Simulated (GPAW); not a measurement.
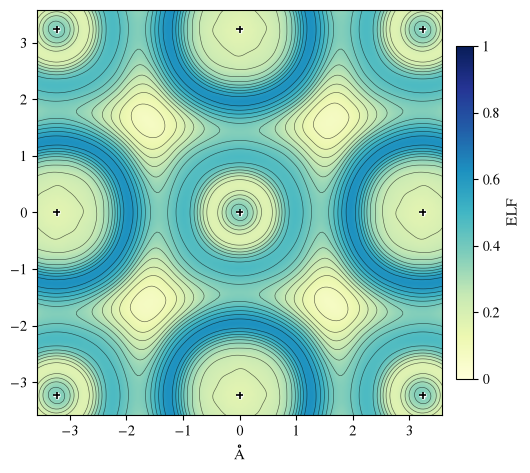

The ELF on a plane through atoms (crosses mark nuclei in the plane).

All numbers below come from Kohn-Sham DFT of a periodic cell, PBE, GPAW PAW data sets (gpaw-data 1.2.1) (GPAW).

Candidates:
A. BN, a = 2.50 Å, b = 2.50 Å, c = 10.12 Å, α = 90.00°, β = 90.00°, γ = 120.00°. Space group R3m; a structure from a database of computed crystals, not necessarily the ambient phase; computed pressure about 3 GPa in this cell.
B. BiTe, a = 6.47 Å, b = 6.47 Å, c = 6.47 Å, α = 90.00°, β = 90.00°, γ = 90.00°. Space group Fm-3m.
C. TaN, a = 4.42 Å, b = 4.42 Å, c = 4.42 Å, α = 90.00°, β = 90.00°, γ = 90.00°. Space group Fm-3m; a structure from a database of computed crystals, not necessarily the ambient phase; computed pressure about −4 GPa in this cell.

Question: Which system is this?

Answer: Candidate B: BiTe on the (010) plane of the conventional cell, which holds Bi and Te. Bi–Te (3.23 Å): the ELF peaks at about 0.60 in the valence shell of Te, 1.3 Å from its nucleus, and is about 0.40 at the midpoint.

Run times: 3 timed runs behind this (inputs of 2 atoms) took 6.7 to 58 s of wall time each, on one thread of Arm Neoverse V1 or Arm Neoverse V2. For example: PBE single point, 42 s; PBE band structure, 58 s. This isn't a like-for-like benchmark. The hosts were shared with other jobs, which can slow a run.
